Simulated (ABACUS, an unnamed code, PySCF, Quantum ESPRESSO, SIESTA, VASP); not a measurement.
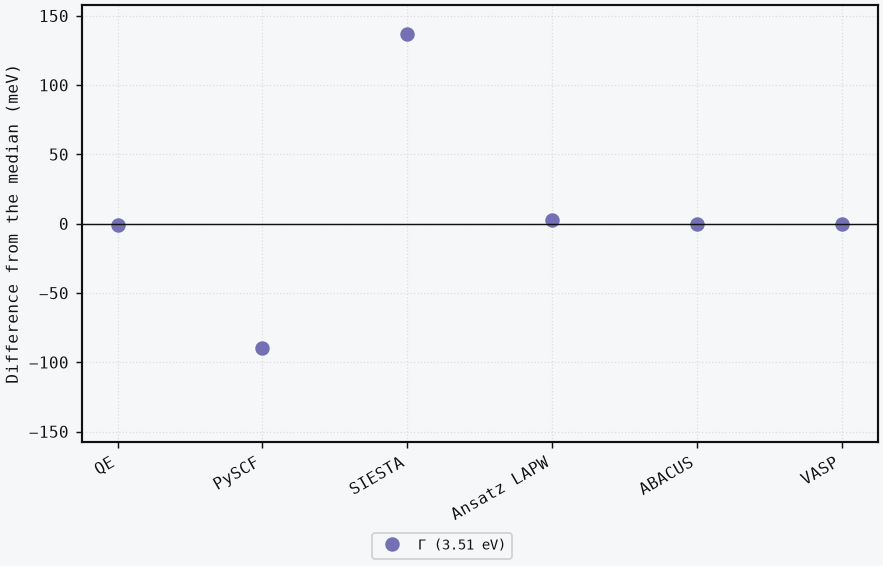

Lowest conduction level at Γ, counted from the valence-band top at Γ, for rocksalt NaI, space group Fm-3m, 2 atoms in the primitive cell; cubic a = 6.473 Å. Six programs ran PBEsol (no spin polarisation, no spin-orbit coupling) on the same cell and 7×7×7 k mesh. The plot shows each result less the median of the plane-wave and all-electron runs, which the legend gives.

Question: What spread should one expect between these programs?

Answer: The plane-wave and all-electron programs (unnamed-code LAPW, VASP, ABACUS and Quantum ESPRESSO) agree within 5 meV at this point; their potentials differ as well, also in the shells treated as valence. SIESTA departs by +137 meV (at Γ) and PySCF departs by −90 meV (at Γ).

| program | kind | valence electrons | Γ (eV) |
| --- | --- | --- | --- |
| Quantum ESPRESSO | plane waves | 16 | 3.505 |
| PySCF | local basis | 16 | 3.416 |
| SIESTA | local basis | 16 | 3.643 |
| unnamed-code LAPW | all-electron | – | 3.509 |
| ABACUS | plane waves | 16 | 3.506 |
| VASP | plane waves | 14 | 3.506 |

Settings. GBRV 1.5 PBEsol, 612 eV cutoff, Fermi-Dirac smearing of 0.05 eV (Quantum ESPRESSO 7.5). DZVP-MOLOPT-SR/GTH-PBE (potentials made for PBE), 7×7×7 k mesh in the self-consistent step, Fermi-Dirac smearing of 0.05 eV (PySCF 2.14.0). PseudoDojo 0.4 standard (PBEsol files), Fermi-Dirac smearing of 0.05 eV (SIESTA 5.4.2). all-electron LAPW, Fermi-Dirac smearing of 0.05 eV (unnamed code). PseudoDojo NC SR 0.4.1 PBEsol standard, 1211 eV cutoff, Fermi-Dirac smearing of 0.05 eV (ABACUS). VASP PAW PBE potentials, release 64 (I, Na_pv), 520 eV cutoff, Fermi-Dirac smearing of 0.05 eV (VASP 6.6.1).

Spin-orbit coupling is left out, which matters for I. LDA, GGA and most meta-GGA functionals understate gaps. SIESTA and PySCF: the basis of atomic orbitals isn't converged, which shifts gaps and empty levels. VASP: the PAW data sets were made with another functional. PySCF: the potentials were made for another functional.

How long it took:

|  | unnamed code | VASP | ABACUS | Quantum ESPRESSO | SIESTA | PySCF |
| --- | --- | --- | --- | --- | --- | --- |
| wall time | 3.5 s | – | – | – | – | – |
| run on | 1 thread | 1 core | 4 cores (one MPI rank each) | 2 cores (one MPI rank each) | 1 thread | 4 threads |
| processor | Arm Neoverse V2 | AMD EPYC 9R45 (Zen 5) | Intel Xeon Platinum 8375C (Ice Lake) | Arm Neoverse V2 | AMD EPYC 7R43 (Zen 3) | AMD EPYC 7R43 (Zen 3) |
| launch command | `dft run input.yaml --threads 1 --pin off --max-ram 3072MiB --backend cpu --events-out ev --progress --plain --runs-dir out` | `mpirun -np 1 vasp_std > vasp.out` | `OMP_NUM_THREADS=1 mpirun -np 4 abacus > log` | several commands | `siesta < NaI.fdf > NaI.out 2>&1` | `OMP_NUM_THREADS=4 python -u run.py > log` |

Time is that of a single run on a host shared with other jobs, which can slow it. A run may also have computed things that aren't shown. The unnamed code was a development build.
